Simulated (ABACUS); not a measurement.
## Run report: TiAl, single-point calculation at one volume of an equation of state (part 2 of 2)

The same run, continued: TiAl (P4/mmm, 2 atoms in the cell); Kohn-Sham DFT of a periodic cell, PBE, PseudoDojo NC SR 0.4.1 PBE standard, no spin polarisation (ABACUS 3.10.1); cutoff 1360.57 eV, 9×9×7 k-mesh, fermi-dirac of 0.05 eV. The structure derives from an entry of the Crystallography Open Database. It belongs to a series of runs on one base structure; here: volume scaled by 1.0. The settings are looser than a standard set-up, so the numbers are not reference values.

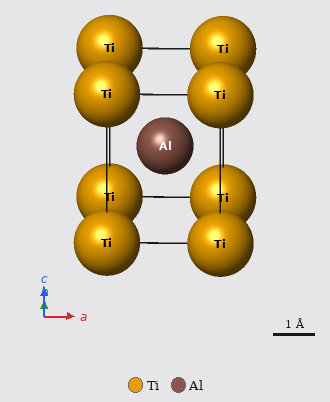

The input geometry (spheres-only view of the cell of the calculation, seen at an oblique angle).

The program's output, continued:
```
----------------------------------------------------------
 E_KohnSham     -123.3181951137      -1677.8301206214
 E_Harris       -122.5642980159      -1667.5728243862
 E_Fermi        0.8315855164         11.3143013980
----------------------------------------------------------

 LCAO ALGORITHM --------------- ION=   1  ELEC=   4--------------------------------

 Density error is 0.00147664251307
----------------------------------------------------------
     Energy           Rydberg                 eV
----------------------------------------------------------
 E_KohnSham     -123.3194107380      -1677.8466600396
 E_Harris       -123.3752958973      -1678.6070166391
 E_Fermi        0.8455885634         11.5048226261
----------------------------------------------------------

 LCAO ALGORITHM --------------- ION=   1  ELEC=   5--------------------------------

 Density error is 9.64073039555e-05
----------------------------------------------------------
     Energy           Rydberg                 eV
----------------------------------------------------------
 E_KohnSham     -123.3194164148      -1677.8467372755
 E_Harris       -123.3194911347      -1677.8477538923
 E_Fermi        0.8446119990         11.4915357859
----------------------------------------------------------

 LCAO ALGORITHM --------------- ION=   1  ELEC=   6--------------------------------

 Density error is 7.57374435136e-06
----------------------------------------------------------
     Energy           Rydberg                 eV
----------------------------------------------------------
 E_KohnSham     -123.3194164163      -1677.8467372964
 E_Harris       -123.3196880680      -1677.8504333075
 E_Fermi        0.8446137784         11.4915599959
----------------------------------------------------------

 LCAO ALGORITHM --------------- ION=   1  ELEC=   7--------------------------------

 Density error is 2.86530447847e-06
----------------------------------------------------------
     Energy           Rydberg                 eV
----------------------------------------------------------
 E_KohnSham     -123.3194164165      -1677.8467372995
 E_Harris       -123.3192639269      -1677.8446625710
 E_Fermi        0.8446067706         11.4914646498
----------------------------------------------------------

 LCAO ALGORITHM --------------- ION=   1  ELEC=   8--------------------------------

 Density error is 8.93121895387e-08
----------------------------------------------------------
     Energy           Rydberg                 eV
----------------------------------------------------------
 E_KohnSham     -123.3194164166      -1677.8467373000
 E_KS(sigma->0) -123.3189796346      -1677.8407945770
 E_Harris       -123.3194133527      -1677.8466956138
 E_band         -11.5781856137       -157.5292968483
 E_one_elec     -58.0263268076       -789.4886785938
 E_Hartree      34.1834416017        465.0895830328
 E_xc           -19.8339664055       -269.8549570548
 E_Ewald        -79.6416912413       -1083.5807992381
 E_entropy(-TS) -0.0008735639        -0.0118854461
 E_descf        0.0000000000         0.0000000000
 E_exx          0.0000000000         0.0000000000
 E_Fermi        0.8446093412         11.4914996243
----------------------------------------------------------

 charge density convergence is achieved
 final etot is -1677.8467373 eV
 EFERMI = 11.491499624 eV

 STATE ENERGY(eV) AND OCCUPATIONS    NSPIN == 1
 1/60 kpoint (Cartesian) = 0.0000 0.0000 0.0000 (928 pws)
       1       -44.8883     0.00352734
       2       -21.3929     0.00352734
       3       -20.9234     0.00352734
       4       -20.9234     0.00352734
       5        2.10376     0.00352734
       6        9.57534     0.00352734
       7        10.6029     0.00352734
       8        10.7997     0.00352733
       9        13.6916    2.73718e-22
      10        13.6916    2.73718e-22
      11        14.7643    1.31980e-31
      12        18.7552    2.85725e-66

 2/60 kpoint (Cartesian) = 0.039161 0.0000 0.0000 (926 pws)
       1       -44.8816      0.0141093
       2       -21.3855      0.0141093
       3       -20.9817      0.0141093
       4       -20.9185      0.0141093
       5        2.34186      0.0141093
       6        9.74864      0.0141093
       7        10.6174      0.0141093
       8        10.6935      0.0141093
       9        13.7253    5.58049e-22
      10        14.0362    1.11336e-24
      11        14.5309    5.62147e-29
      12        18.5041    1.73355e-63

 3/60 kpoint (Cartesian) = 0.078322 0.0000 0.0000 (932 pws)
       1       -44.8644      0.0141093
       2       -21.3663      0.0141093
       3       -21.1266      0.0141093
       4       -20.9058      0.0141093
       5        3.04565      0.0141093
       6        10.1771      0.0141093
       7        10.2070      0.0141093
       8        10.7291      0.0141093
       9        13.8115    9.96407e-23
      10        14.0066    2.01252e-24
      11        15.0838    8.86293e-34
      12        15.8814    1.04478e-40

 4/60 kpoint (Cartesian) = 0.11748 0.0000 0.0000 (941 pws)
       1       -44.8448      0.0141093
       2       -21.3431      0.0141093
       3       -21.2862      0.0141093
       4       -20.8913      0.0141093
       5        4.19482      0.0141093
       6        9.60058      0.0141093
       7        9.79408      0.0141093
       8        10.7369      0.0141093
       9        13.4897    6.21080e-20
      10        13.9109    1.36432e-23
      11        15.1806    1.27794e-34
      12        16.9221    9.54962e-50

 5/60 kpoint (Cartesian) = 0.15664 0.0000 0.0000 (933 pws)
       1       -44.8321      0.0141093
       2       -21.3848      0.0141093
       3       -21.3264      0.0141093
       4       -20.8817      0.0141093
       5        5.76223      0.0141093
       6        7.69258      0.0141093
       7        9.54437      0.0141093
       8        11.0156      0.0141083
       9        13.1845    2.78417e-17
      10        13.9766    3.66310e-24
      11        15.6935    4.47693e-39
      12        18.9848    1.15687e-67

 6/60 kpoint (Cartesian) = 0.039161 0.039161 0.0000 (931 pws)
       1       -44.8748      0.0141093
       2       -21.3782      0.0141093
       3       -20.9798      0.0141093
       4       -20.9729      0.0141093
       5        2.57757      0.0141093
       6        9.92829      0.0141093
       7        10.5323      0.0141093
       8        10.7981      0.0141093
       9        13.4212    2.44610e-19
      10        14.2675    1.08986e-26
      11        14.6073    1.21910e-29
      12        18.2585    2.35635e-61

[... levels at 54 further k points ...]

 correction force for each atom along direction 1 is 4.52917e-15
 correction force for each atom along direction 2 is 1.15364e-15
 correction force for each atom along direction 3 is 2.04420e-14
------------------------------------------------------------------------------------------
 TOTAL-FORCE (eV/Angstrom)
------------------------------------------------------------------------------------------
                       Ti1         0.0000000000         0.0000000000         0.0000000000
                       Al1         0.0000000000         0.0000000000         0.0000000000
------------------------------------------------------------------------------------------

----------------------------------------------------------------
 TOTAL-STRESS (KBAR)
----------------------------------------------------------------
        49.5066033435         0.0000000000         0.0000000000
         0.0000000000        49.5066033435         0.0000000000
         0.0000000000         0.0000000000        42.1116541877
----------------------------------------------------------------
 TOTAL-PRESSURE: 47.041620 KBAR

 --------------------------------------------
 !FINAL_ETOT_IS -1677.8467373000137286 eV
 --------------------------------------------
```

Standard output:
```
ABACUS v3.10.1

               Atomic-orbital Based Ab-initio Computation at UStc

%%%%%%%%%%%%%%%%%%%%%%%%%%%%%%%%%%%%%%%%%%%%%%%%%%%%%%%%%%%%%%%%%%%%%%%%%%%%%%%%%%%%%%%%%%%%%%%%%%%%%%%%%
 Warning: the number of valence electrons in pseudopotential > 4 for Ti: [Ar] 3d2 4s2
 Pseudopotentials with additional electrons can yield (more) accurate outcomes, but may be less efficient.
 If you're confident that your chosen pseudopotential is appropriate, you can safely ignore this warning.
%%%%%%%%%%%%%%%%%%%%%%%%%%%%%%%%%%%%%%%%%%%%%%%%%%%%%%%%%%%%%%%%%%%%%%%%%%%%%%%%%%%%%%%%%%%%%%%%%%%%%%%%%

 UNIFORM GRID DIM        : 36 * 36 * 50
 UNIFORM GRID DIM(BIG)   : 9 * 9 * 10
 ---------------------------------------------------------
 Self-consistent calculations for electrons
 ---------------------------------------------------------
 SPIN    KPOINTS         PROCESSORS  THREADS     NBASE
 1       60              4           4           14
 ---------------------------------------------------------
 Use Systematically Improvable Atomic bases
 ---------------------------------------------------------
 ELEMENT ORBITALS        NBASE       NATOM       XC
 Ti      2s1p1d-7au      10          1
 Al      1s1p-8au        4           1
 ---------------------------------------------------------
 Initial plane wave basis and FFT box
 ---------------------------------------------------------
 -------------------------------------------
 SELF-CONSISTENT :
 -------------------------------------------
 START CHARGE      : atomic
 ITER       ETOT/eV          EDIFF/eV         DRHO
 GE1     -1.67782161e+03   0.00000000e+00   4.3452e-02
 GE2     -1.67782155e+03   6.46810152e-05   1.7121e-02
 GE3     -1.67783012e+03  -8.57499264e-03   1.3621e-02
 GE4     -1.67784666e+03  -1.65394182e-02   1.4766e-03
 GE5     -1.67784674e+03  -7.72359581e-05   9.6407e-05
 GE6     -1.67784674e+03  -2.08497460e-08   7.5737e-06
 GE7     -1.67784674e+03  -3.08797045e-09   2.8653e-06
 GE8     -1.67784674e+03  -5.27841671e-10   8.9312e-08
----------------------------------------------------------------
 TOTAL-STRESS (KBAR)
----------------------------------------------------------------
        49.5066033435         0.0000000000         0.0000000000
         0.0000000000        49.5066033435         0.0000000000
         0.0000000000         0.0000000000        42.1116541877
----------------------------------------------------------------
 TOTAL-PRESSURE: 47.041620 KBAR
```

File mulliken.txt:
```
 0
CALCULATE THE MULLIkEN ANALYSIS FOR EACH ATOM
 Total charge:	15
Decomposed Mulliken populations
0                             Zeta of Ti              Spin 1
s                                      0              2.0059
s                                      1              0.5641
SUM OVER M+Zeta                                       2.5700

pz                                     0              1.9983
px                                     0              1.9978
py                                     0              1.9981
SUM OVER M                                            5.9942
SUM OVER M+Zeta                                       5.9942

dz^2                                   0              0.4950
dxz                                    0              0.8145
dyz                                    0              0.2067
dx^2-y^2                               0              0.8591
dxy                                    0              0.3780
SUM OVER M                                            2.7534
SUM OVER M+Zeta                                       2.7534

SUM OVER M+Zeta+L                                    11.3176

Total Charge on atom:                 Ti             11.3176


1                             Zeta of Al              Spin 1
s                                      0              1.2688
SUM OVER M+Zeta                                       1.2688

pz                                     0              0.9767
px                                     0              1.1048
py                                     0              0.3321
SUM OVER M                                            2.4136
SUM OVER M+Zeta                                       2.4136

SUM OVER M+Zeta+L                                     3.6824

Total Charge on atom:                 Al              3.6824
```

The run was set up as follows.

Input:
```
INPUT_PARAMETERS
suffix              TiAl
calculation         scf
basis_type          lcao
pseudo_dir          ./
orbital_dir         ./
symmetry            1
dft_functional      pbe
ecutwfc             100
pseudo_rcut         10
nspin               1
nbands              12
ks_solver           genelpa
smearing_method     fd
smearing_sigma      0.00367493
scf_thr             1e-07
scf_nmax            100
mixing_type         broyden
mixing_beta         0.7
cal_force           1
cal_stress          1
out_mul             1
```

File STRU:
```
ATOMIC_SPECIES
Ti 47.8670 Ti.upf
Al 26.9815 Al.upf

NUMERICAL_ORBITAL
Ti_confined-atom_7au_2s1p1d.orb
Al_confined-atom_8au_1s1p.orb

LATTICE_CONSTANT
1.8897261246

LATTICE_VECTORS
2.8373000000 0.0000000000 0.0000000000
0.0000000000 2.8373000000 0.0000000000
0.0000000000 0.0000000000 4.0591000000

ATOMIC_POSITIONS
Direct

Ti
0.0
1
0.0000000000 0.0000000000 0.0000000000 1 1 1

Al
0.0
1
0.5000000000 0.5000000000 0.5000000000 1 1 1
```

File KPT:
```
K_POINTS
0
Gamma
9 9 7 0 0 0
```

Launch command:
```bash
OMP_NUM_THREADS=1 mpirun -np 4 abacus > log
```

Summary:

| quantity | value |
| --- | --- |
| outcome | converged |
| space group (tolerance 0.01 Å) | P4/mmm (123) |
| electrons treated | 15 |
| free energy | −1677.8467 eV |
| Fermi energy | 11.491 eV |
| gap on the k-point mesh | none (metallic) |
| pressure | 4.70 GPa |
| largest force (length of the vector) | under 0.001 eV/Å |
| hardware | 4 threads of Intel Xeon @ 2.50GHz (Skylake/Cascade Lake), 64 GiB of memory available, shared host |

Remarks:

Settings noted for this run: volume scaled by 1.0. The settings depart from the standard set-up of this series, which can bear on the numbers. Points of doubt noted for this run: home made orbitals.
